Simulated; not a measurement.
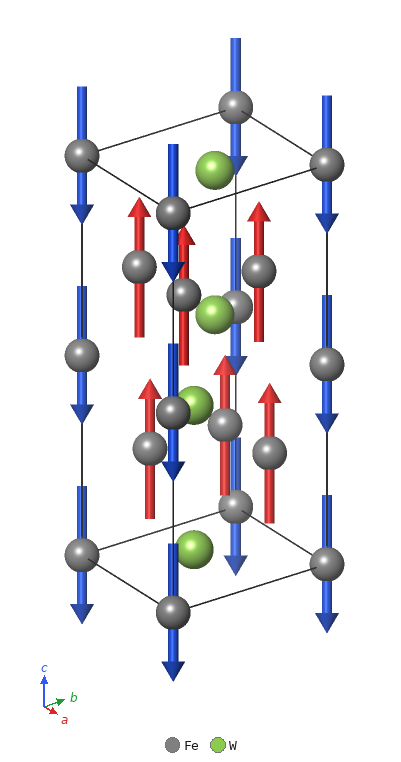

Spheres-only representation of a periodic structure, projected slightly off an axis. The box is the simulation cell; atoms on or close to its faces, edges and corners are drawn wherever they repeat. Arrows are the site magnetic moments above 0.25 μB; longer means larger, and red and blue are up and down (without spin-orbit coupling the axis itself is arbitrary).

This is the state reached for Fe$_{2}$W. Electronic-structure method: DFT PBE, scalar-relativistic, plane waves, PAW. Parameters: E_cut = 420 eV, a 12×12×6 grid in reciprocal space, Gaussian smearing of 0.1 eV, collinear spins.

Q: Name the magnetic order and give the moments.

A: Ferrimagnetic (within this cell). Site moments: 6 Fe +1.2 μB and 2 Fe −1.1 μB. The net spin moment of the whole cell is 4.6 μB.

Its origin is a structure listed in the Materials Project. It was relaxed with DFT PBE, scalar-relativistic, plane waves, PAW.

Timing: a run of the PBE cell relaxation behind this (12 atoms in its input) took 21 min of wall time on one thread of Arm Neoverse V2, with a peak memory of 2 GiB. The host was shared, and the program was a development build.
